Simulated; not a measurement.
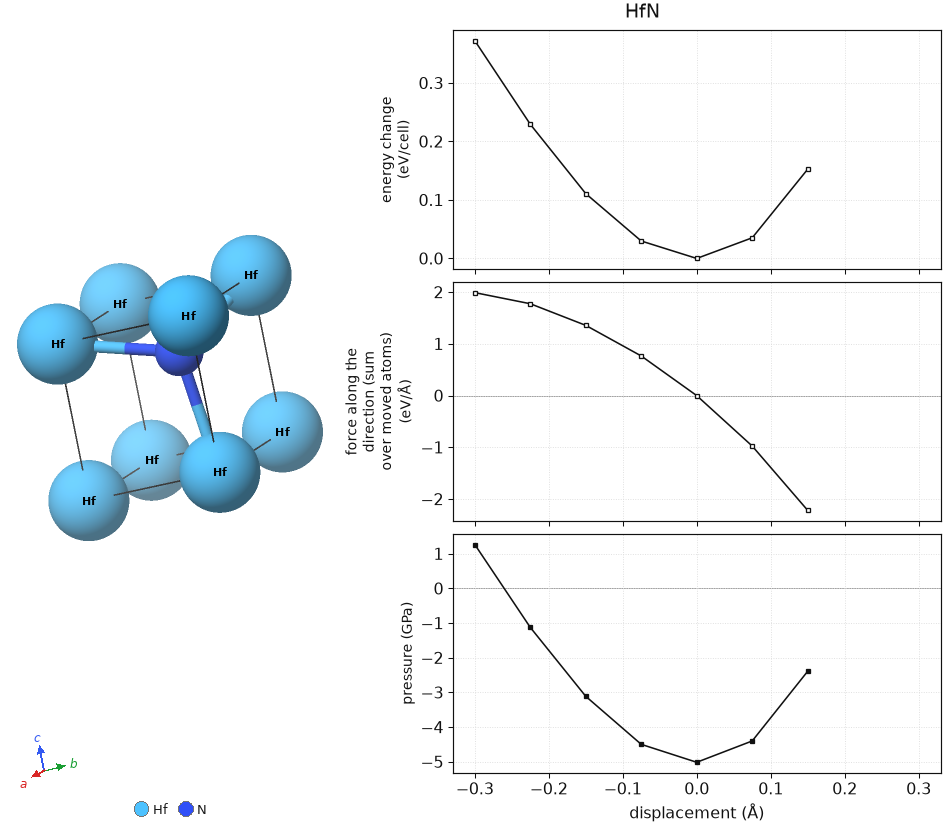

Plotted: energy change, force along the direction (sum over moved atoms) and pressure against displacement for HfN, space group F-43m (No. 216). The cell is drawn beside the plot.

Structure:
```xyz
2
Lattice="0.0000 2.4548 2.4548 2.4548 0.0000 2.4548 2.4548 2.4548 0.0000" Properties=species:S:1:pos:R:3 pbc="T T T"
Hf    0.0000    0.0000    0.0000
N     3.6822    3.6822    3.6822
```

Computed with an electronic-structure code: all atoms of one element of a crystal moved along a line, all else fixed, by plane-wave density functional theory with PAW datasets, free energies less that of the undisturbed cell, pressure positive in compression; scalar-relativistic. Level: PBEsol, no spin polarisation.

- wave cutoff: 420 eV
- k mesh: 16×16×16
- occupations: Gaussian
- smearing width: 0.15 eV
- k shift: (0, 0, 0) (mesh steps)
- start: as given
- moved element: N
- direction: (0.5774, −0.5774, −0.5774) (Cartesian unit vector)

The points at displacement 0.2250 Å, 0.2625 Å and 0.3000 Å are left out of the plot. What values does the calculation give there?

```
displacement (Å)  energy change (eV/cell)  force along the direction (sum over moved atoms) (eV/Å)  pressure (GPa)
          0.2250                   0.3778                                                    -3.86             1.4
          0.2625                   0.5412                                                    -4.89             4.0
          0.3000                   0.7474                                                    -6.14             7.2
```

Keep in mind: no spin polarisation, a magnetic state may lie lower; reference crystal is not relaxed.

Cost: 10 of the runs behind this (PBEsol single point; inputs of 2 atoms) needed 5.9 to 34 s of wall time each (median 25 s), on one thread of Arm Neoverse V1 or Intel Xeon at 2.7 GHz. Launch command: `dft run input.yaml --threads 1 --pin off --max-ram 2560MiB --backend cpu --events-out ev --progress --plain --runs-dir out`. The hosts were shared, and the program was a development build.
